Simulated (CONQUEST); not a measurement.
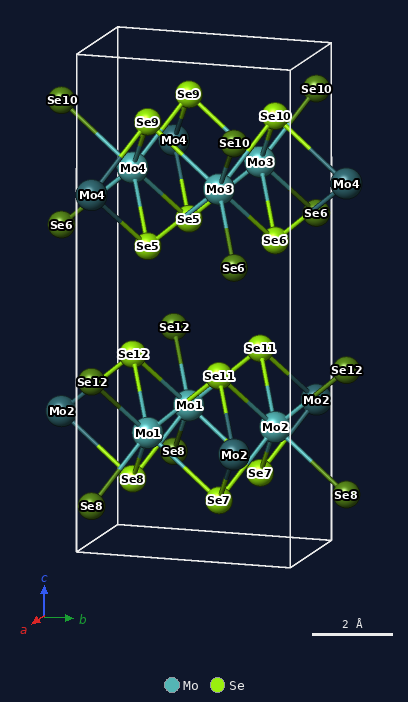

**Figure 1.** The input geometry (ball-and-stick view of the cell of the calculation, seen slightly off an axis; neighbours outside the cell are drawn fainter; atoms are numbered from 1 in the order of the input).

**MoSe₂: single-point calculation at one volume of an equation of state**

System: MoSe₂ (P6₃/mmc, 12 atoms in the cell).
Method: Kohn-Sham DFT of a periodic cell, PBE, PseudoDojo NC PBE, no spin polarisation (CONQUEST 1.3).

The structure derives from an entry of the Crystallography Open Database. It belongs to a series of runs on one base structure; here: volume scaled by 1.0.

## The input
```
IO.Title MoSe2
IO.Coordinates coords.dat
IO.FractionalAtomicCoords T
IO.Iprint 2
IO.Iprint_init 1
General.NumberOfSpecies 2
General.PseudopotentialType hamann
AtomMove.TypeOfRun static
AtomMove.FullStress T
Grid.PointsAlongX 32
Grid.PointsAlongY 60
Grid.PointsAlongZ 128
DM.SolutionMethod diagon
Diag.MPMesh T
Diag.GammaCentred T
Diag.MPMeshX 8
Diag.MPMeshY 5
Diag.MPMeshZ 2
Diag.kT 0.00183747
minE.SCTolerance 1e-6
SC.MaxIters 100
IO.AtomChargeOutput T
SC.KerkerPreCondition T
SC.KerkerFactor 0.3
SC.LinearMixingFactor 0.3
%block ChemicalSpeciesLabel
1 95.940 Mo
2 78.960 Se
%endblock
```

Launch command:
```bash
OMP_NUM_THREADS=1 Conquest
```

## The program's output
```
Simulation cell dimensions:     6.2134 a0 x    10.7620 a0 x    24.3775 a0

      Atomic coordinates (a0)
         Atom         X         Y         Z  Species
            1    0.0000    3.5873    6.0944        1
            2    3.1067    8.9683    6.0944        1
            3    0.0000    7.1746   18.2831        1
            4    3.1067    1.7937   18.2831        1
            5    0.0000    3.5873   15.2359        2
            6    3.1067    8.9683   15.2359        2
            7    0.0000    7.1746    3.0472        2
            8    3.1067    1.7937    3.0472        2
            9    0.0000    3.5873   21.3303        2
           10    3.1067    8.9683   21.3303        2
           11    0.0000    7.1746    9.1416        2
           12    3.1067    1.7937    9.1416        2

         Monkhorst-Pack mesh:   8 x   5 x   2 gamma-centred
        This calculation includes non-local pseudopotentials,
         with a maximum core radius of      7.91802317

    Job title: MoSe2
    Job to be run: static calculation

    Ground state search:
      Support functions represented with PAO basis
      1:1 PAO to SF mapping
      Non-spin-polarised electrons
      Solving for the K matrix using diagonalisation
      Using Fermi-Dirac smearing

    Integration grid size:     32 x   60 x  128

    Integration grid spacing:  0.194 a0 x 0.179 a0 x 0.190 a0

    Number of species:  2
    --------------------------------------------------------
    |   #  mass (au)  Charge (e)  SF Rad (a0)  NSF  Label  |
    --------------------------------------------------------
    |   1     95.940      14.000        8.155   16  Mo     |
    |   2     78.960      16.000        6.602   13  Se     |
    --------------------------------------------------------
          SCF tolerance:                 0.00000100
          SCF iterations:               100

    The functional used will be GGA PBE96

           radial cut-off to be used is taken to be max PAO cut-off radius for this species:    7.918023

           greatest ang. mom. for making density from PAOs:  2

           radial cut-off to be used is taken to be max PAO cut-off radius for this species:    6.366323

           greatest ang. mom. for making density from PAOs:  2
    Minimum blocs/proc is     3840. Maximum blocs/proc is     3840
    set_atom_dens: In set_atomic_density, electrons :     184.000000000000
 matrix_size & matrix_size_padH =          168         168

    Screened ion int: energy:    -960.337533231064 Ha

    new_SC_potl: Starting.  Tolerance:  0.10000E-05

    PulayMixSC: Starting Pulay mixing, A_up =  0.300 A_dn =  0.300
    PulayMixSC: Spin non-polarised calculation.
    PulayMixSC: with Kerker preconditioning, q0 =  0.300
          Harris-Foulkes Energy            :     -1251.070279178044075 Ha
          GroundState Energy (E-(1/2)TS)   :     -1251.070279241403341 Ha
          Free Energy (E-TS)               :     -1251.070279304762607 Ha
          DFT Total Energy                 :     -1250.213660483576859 Ha
          Total number of electrons        :       184.000000000000028
    PulayMixSC: Pulay iteration     1 residual:              0.15672E-02
          Harris-Foulkes Energy            :     -1250.988333702357977 Ha
          GroundState Energy (E-(1/2)TS)   :     -1250.988333763106994 Ha
          Free Energy (E-TS)               :     -1250.988333823856010 Ha
          DFT Total Energy                 :     -1250.560775946947615 Ha
          Total number of electrons        :       184.000030732676805
    PulayMixSC: Pulay iteration     2 residual:              0.10908E-02
          Harris-Foulkes Energy            :     -1250.916673163923633 Ha
          GroundState Energy (E-(1/2)TS)   :     -1250.916673503005995 Ha
          Free Energy (E-TS)               :     -1250.916673842088130 Ha
          DFT Total Energy                 :     -1250.905744570519346 Ha
          Total number of electrons        :       184.000098825327967
    PulayMixSC: Pulay iteration     3 residual:              0.29140E-03
          Harris-Foulkes Energy            :     -1250.921501485422596 Ha
          GroundState Energy (E-(1/2)TS)   :     -1250.921501626185091 Ha
          Free Energy (E-TS)               :     -1250.921501766947586 Ha
          DFT Total Energy                 :     -1250.855552350213657 Ha
          Total number of electrons        :       184.000082121184505
    PulayMixSC: Pulay iteration     4 residual:              0.39835E-03
          Harris-Foulkes Energy            :     -1250.911536239420911 Ha
          GroundState Energy (E-(1/2)TS)   :     -1250.911536756694659 Ha
          Free Energy (E-TS)               :     -1250.911537273968406 Ha
          DFT Total Energy                 :     -1250.908120250413731 Ha
          Total number of electrons        :       184.000109462348178
    PulayMixSC: Pulay iteration     5 residual:              0.12571E-03
          Harris-Foulkes Energy            :     -1250.910196360647205 Ha
          GroundState Energy (E-(1/2)TS)   :     -1250.910196824906052 Ha
          Free Energy (E-TS)               :     -1250.910197289164898 Ha
          DFT Total Energy                 :     -1250.908618818667264 Ha
          Total number of electrons        :       184.000096333411960
    PulayMixSC: Pulay iteration     6 residual:              0.42473E-04
          Harris-Foulkes Energy            :     -1250.909990617345329 Ha
          GroundState Energy (E-(1/2)TS)   :     -1250.909991131717106 Ha
          Free Energy (E-TS)               :     -1250.909991646089111 Ha
          DFT Total Energy                 :     -1250.909313146659315 Ha
          Total number of electrons        :       184.000098387669397
    PulayMixSC: Pulay iteration     7 residual:              0.38664E-04
          Harris-Foulkes Energy            :     -1250.909764236545470 Ha
          GroundState Energy (E-(1/2)TS)   :     -1250.909764812676713 Ha
          Free Energy (E-TS)               :     -1250.909765388807728 Ha
          DFT Total Energy                 :     -1250.909533458559281 Ha
          Total number of electrons        :       184.000105621513995
    PulayMixSC: Pulay iteration     8 residual:              0.18213E-04
          Harris-Foulkes Energy            :     -1250.909747407280520 Ha
          GroundState Energy (E-(1/2)TS)   :     -1250.909748001244907 Ha
          Free Energy (E-TS)               :     -1250.909748595209066 Ha
          DFT Total Energy                 :     -1250.909618331140564 Ha
          Total number of electrons        :       184.000104441521387
    PulayMixSC: Pulay iteration     9 residual:              0.15682E-04
          Harris-Foulkes Energy            :     -1250.909719937705404 Ha
          GroundState Energy (E-(1/2)TS)   :     -1250.909720591225550 Ha
          Free Energy (E-TS)               :     -1250.909721244745697 Ha
          DFT Total Energy                 :     -1250.909689201064793 Ha
          Total number of electrons        :       184.000099763079845
    PulayMixSC: Pulay iteration    10 residual:              0.98895E-05
          Harris-Foulkes Energy            :     -1250.909713430043212 Ha
          GroundState Energy (E-(1/2)TS)   :     -1250.909714094394076 Ha
          Free Energy (E-TS)               :     -1250.909714758744940 Ha
          DFT Total Energy                 :     -1250.909700948003774 Ha
          Total number of electrons        :       184.000099345643378
    PulayMixSC: Pulay iteration    11 residual:              0.79893E-05
          Harris-Foulkes Energy            :     -1250.909710692741783 Ha
          GroundState Energy (E-(1/2)TS)   :     -1250.909711373284154 Ha
          Free Energy (E-TS)               :     -1250.909712053826524 Ha
          DFT Total Energy                 :     -1250.909710801704023 Ha
          Total number of electrons        :       184.000098899129569
    PulayMixSC: Pulay iteration    12 residual:              0.56726E-05
          Harris-Foulkes Energy            :     -1250.909712541351155 Ha
          GroundState Energy (E-(1/2)TS)   :     -1250.909713237399501 Ha
          Free Energy (E-TS)               :     -1250.909713933447847 Ha
          DFT Total Energy                 :     -1250.909713320663059 Ha
          Total number of electrons        :       184.000097098689054
    PulayMixSC: Pulay iteration    13 residual:              0.31283E-05
          Harris-Foulkes Energy            :     -1250.909712808058657 Ha
          GroundState Energy (E-(1/2)TS)   :     -1250.909713503433522 Ha
          Free Energy (E-TS)               :     -1250.909714198808615 Ha
          DFT Total Energy                 :     -1250.909713373489467 Ha
          Total number of electrons        :       184.000098083365060
    PulayMixSC: Pulay iteration    14 residual:              0.26961E-05
          Harris-Foulkes Energy            :     -1250.909713506255684 Ha
          GroundState Energy (E-(1/2)TS)   :     -1250.909714195882998 Ha
          Free Energy (E-TS)               :     -1250.909714885510311 Ha
          DFT Total Energy                 :     -1250.909713269176336 Ha
          Total number of electrons        :       184.000102141163069
    PulayMixSC: Pulay iteration    15 residual:              0.92032E-06
    PulayMixSC: Reached SCF tolerance of  0.92032E-06 after     15 iterations
      | Number of electrons      =       184.000102
      |* band energy as 2Tr[K.H] =      -238.517764512730878 Ha
      |  screened ion-ion energy =      -960.337533231063844 Ha
      |  Ha correction           =         3.902541584018124 Ha
      |  XC correction           =       -55.957097363813297 Ha
      | GS Energy as E-(1/2)TS   =     -1250.909714195882998 Ha
      | Free Energy as E-TS      =     -1250.909714885510311 Ha
      |* Harris-Foulkes energy   =     -1250.909713506255684 Ha
      |* DFT total energy        =     -1250.909713269176336 Ha
      |  estimated accuracy      =        -0.000000237079348 Ha

    force: Forces on atoms (Ha/a0)
    force:  Atom   X              Y              Z
    force:     1  -0.0000000008   0.0000435180   0.0000000000
    force:     2  -0.0000000008   0.0000435180  -0.0000000000
    force:     3  -0.0000000018  -0.0000435182  -0.0000000000
    force:     4  -0.0000000018  -0.0000435182   0.0000000000
    force:     5  -0.0000000035   0.0000133510  -0.0475343800
    force:     6  -0.0000000035   0.0000133558  -0.0475343800
    force:     7  -0.0000000041  -0.0000133510  -0.0475343800
    force:     8  -0.0000000041  -0.0000133510  -0.0475343800
    force:     9  -0.0000000035   0.0000133510   0.0475343800
    force:    10  -0.0000000035   0.0000133558   0.0475343800
    force:    11  -0.0000000055  -0.0000133558   0.0475343800
    force:    12  -0.0000000055  -0.0000133558   0.0475343800

    force: Maximum force :        0.04753438(Ha/a0) on atom        11 in z direction
    force: Force Residual:        0.03881167 Ha/a0
    force: Total stress:        -10.11618913    -0.00000011     0.00000001 GPa
                            -0.00000064   -10.04533993     0.00000000
                            -0.00000000     0.00000000   -20.37874660
    force: Average pressure:     13.51342522 GPa

    force: Finished force
    get_E_and_F: Change in energy during last step of electronic optimisation: -0.69820E-06

    BIBLIOGRAPHY: Please consider citing the following references in the conquest.bib file

    CONQUEST:         Bowler2002pt, Miyazaki2004, Nakata2020
    Basis:            Bowler2019
    DM:               Bowler:2006xr
    Pseudopotentials: Hamann2013, Bowler2019
    XC functional:    Perdew1996
```

## File coords.dat
```
    6.2134194978     0.0000000000     0.0000000000
    0.0000000000    10.7619582583     0.0000000000
    0.0000000000     0.0000000000    24.3774670077
12
  0.0000000000   0.3333333330   0.2500000000 1 T T T
  0.5000000000   0.8333333330   0.2500000000 1 T T T
  0.0000000000   0.6666666670   0.7500000000 1 T T T
  0.5000000000   0.1666666670   0.7500000000 1 T T T
  0.0000000000   0.3333333330   0.6250000000 2 T T T
  0.5000000000   0.8333333330   0.6250000000 2 T T T
  0.0000000000   0.6666666670   0.1250000000 2 T T T
  0.5000000000   0.1666666670   0.1250000000 2 T T T
  0.0000000000   0.3333333330   0.8750000000 2 T T T
  0.5000000000   0.8333333330   0.8750000000 2 T T T
  0.0000000000   0.6666666670   0.3750000000 2 T T T
  0.5000000000   0.1666666670   0.3750000000 2 T T T
```

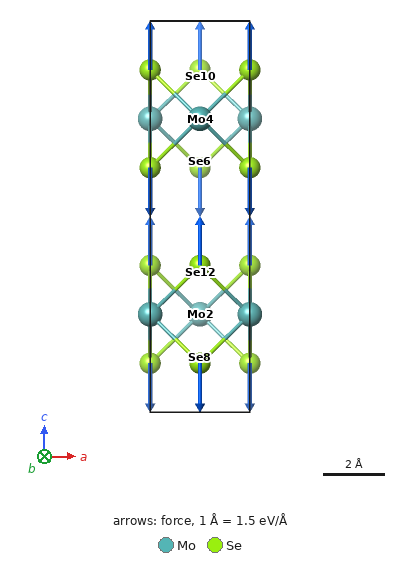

**Figure 2.** Forces on the atoms as blue arrows (ball-and-stick view of the cell of the calculation, along the b axis; atoms are numbered from 1 in the order of the input); the smallest are left out. The largest act on all 8 Se atoms (2.44 eV/Å). The geometry is not a stationary point of this energy.

## Results in brief

```tsv
quantity	value
outcome	converged
space group (tolerance 0.01 Å)	P6₃/mmc (194)
electrons treated	184
free energy	−34038.9874 eV
Fermi energy	−4.513 eV
gap on the k-point mesh	0.72 eV
pressure	13.51 GPa
largest force (length of the vector)	2.444 eV/Å
hardware	1 thread of Intel Xeon @ 3.00GHz (Skylake/Cascade Lake), 16 GiB of memory available, shared host
wall time	4 min
peak memory	1.6 GiB
```

## Remarks

Points of doubt noted for this run: small atomic basis.
